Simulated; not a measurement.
BN: several calculations on one system

### Relaxation

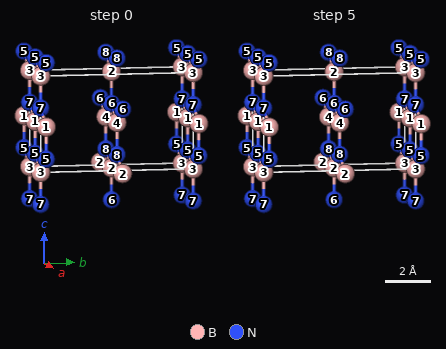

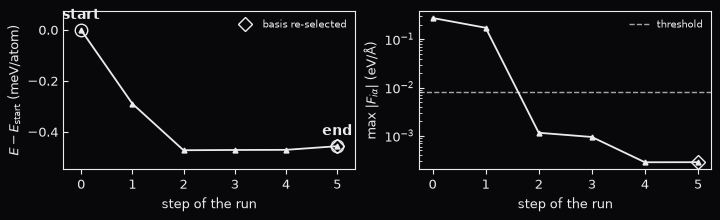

First and last geometry of a relaxation of a crystal of BN (set up in Fmm2), with the history of the run. A ball-and-stick model of the cell of the calculation, seen slightly off an axis.

Case: uniaxial strain along a of -3.0 %; b, c and atoms relaxed.

The calculation used an electronic-structure code, DFT r2SCAN, scalar-relativistic, plane waves, PAW. (plane-wave cutoff 500 eV; k-point mesh 10 × 4 × 6; occupations gaussian; smearing width 0.02 eV; no spin polarisation; cell relaxed at fixed a, angles; force threshold 0.008 eV/Å; at most 40 steps)

> Did the run converge, and what did it change?

It converged. No atom moves by more than 0.005 Å relative to the cell. The drawn cell changes as follows: a unchanged at 2.427 Å, b 7.017 → 6.986 Å (−0.4 %), c 4.361 → 4.358 Å (−0.1 %); the volume changes by −0.5 %. Some distances before and after: B1–N5 1.449 → 1.442 Å. The space group stays Fmm2 (No. 42). The energy falls by 0.5 meV per atom in 4 accepted moves (5 points after the start). The largest force component goes from 0.28 to 0.00028 eV/Å. Pressure: 8.65 GPa at the start and 8.88 GPa at the end. At 1 point the geometry stayed and the basis and grid were re-selected for the new cell (energy shift of less than 0.05 meV per atom at most each time). The run took 100 s on 1 thread of Intel(R) Xeon(R) Platinum 8375C CPU @ 2.90GHz (Ice Lake), on a shared host, peak memory 0.56 GiB.

```tsv
step	E − E(0), meV/atom	largest force component, eV/Å	pressure, GPa	volume, Å³/atom	note
0	0.00	0.2763	8.65	9.283	
1	-0.29	0.1734	8.79	9.258	
2	-0.47	0.0012	8.87	9.229	
3	-0.47	0.0009	8.90	9.234	
4	-0.47	0.0003	8.88	9.235	
5	-0.46	0.0003	8.88	9.235	same geometry, new basis
```

### Relaxation

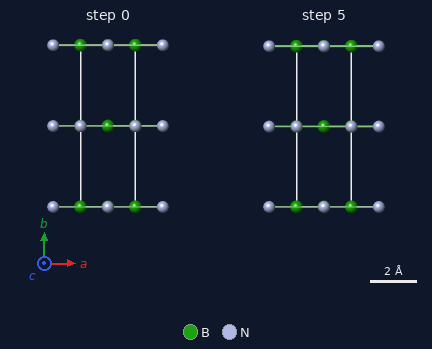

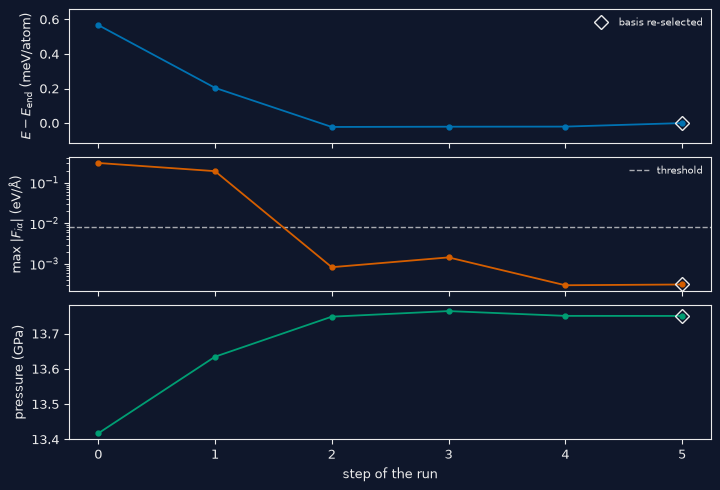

First and last geometry of a relaxation of a crystal of BN (set up in Fmm2), with the history of the run. A polyhedral model of the cell of the calculation, seen along the c axis.

Case: uniaxial strain along a of -4.5 %; b, c and atoms relaxed.

These are results of DFT r2SCAN, scalar-relativistic, plane waves, PAW, not measurements. Settings: plane-wave cutoff 500 eV; k-point mesh 10 × 4 × 6; occupations gaussian; smearing width 0.02 eV; no spin polarisation; cell relaxed at fixed a, angles; force threshold 0.008 eV/Å; at most 40 steps.

> What do the curves and the structures tell?

It converged. The energy falls by 0.6 meV per atom in 4 accepted moves (5 points after the start). Largest force component: 0.31 eV/Å at the start, 0.00031 eV/Å at the end. The pressure goes from 13.42 to 13.75 GPa. The SCF was repeated once at an unchanged geometry on a basis and grid sized afresh for the cell, which shifted the energy by less than 0.05 meV per atom at most. No atom moves by more than 0.005 Å relative to the cell. The drawn cell changes as follows: a unchanged at 2.389 Å, b 7.043 → 7.000 Å (−0.6 %), c 4.378 → 4.373 Å (−0.1 %); the volume changes by −0.7 %. Some distances before and after: B–N 1.448 → 1.440 Å. The space group stays Fmm2 (No. 42).

### Series

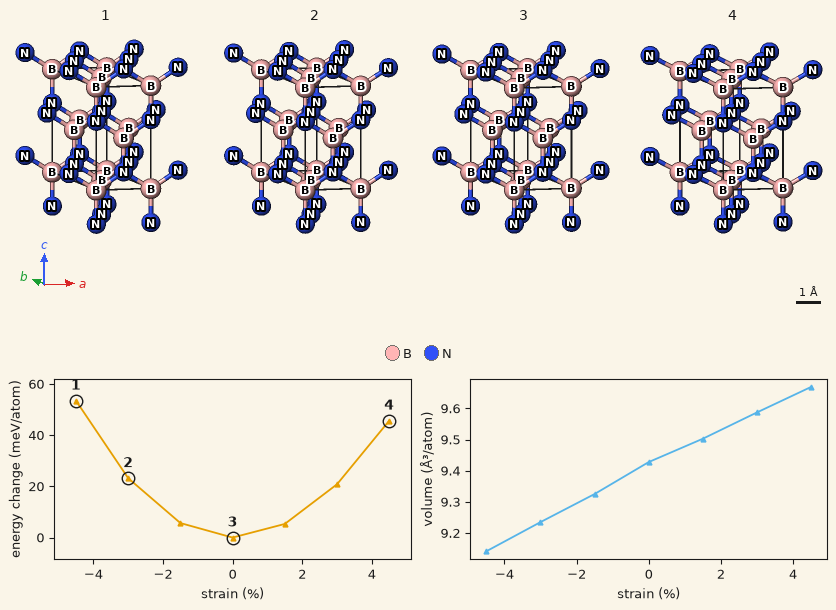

Members of a series of calculations on crystalline BN (set up in Fmm2), marked on the first curve. Style: ball-and-stick. Shown: the cell of the calculation, slightly off an axis.

Theory: DFT r2SCAN, scalar-relativistic, plane waves, PAW. Settings: plane-wave cutoff 500 eV; k-point mesh 10 × 4 × 6; occupations gaussian; smearing width 0.02 eV; no spin polarisation.

### Which kind of strain is it, and how does the structure respond?

Uniaxial strain along a; b, c and atoms relaxed. 1 (strain −4.5 %): energy change 53.5 meV/atom, volume 9.14 Å³ per atom. 2 (strain −3.0 %): energy change 23.2 meV/atom, volume 9.24 Å³ per atom. 3 (strain 0.0 %): energy change 0.0 meV/atom, volume 9.43 Å³ per atom. 4 (strain 4.5 %): energy change 45.7 meV/atom, volume 9.67 Å³ per atom. The rest compares 1 with 4. The drawn cell changes as follows: a 2.389 → 2.614 Å (+9.4 %), b 7.000 → 6.898 Å (−1.5 %), c 4.373 → 4.289 Å (−1.9 %); the volume changes by +5.8 %. Among the bonded contacts that change: B–N 1.409 → 1.483 Å.
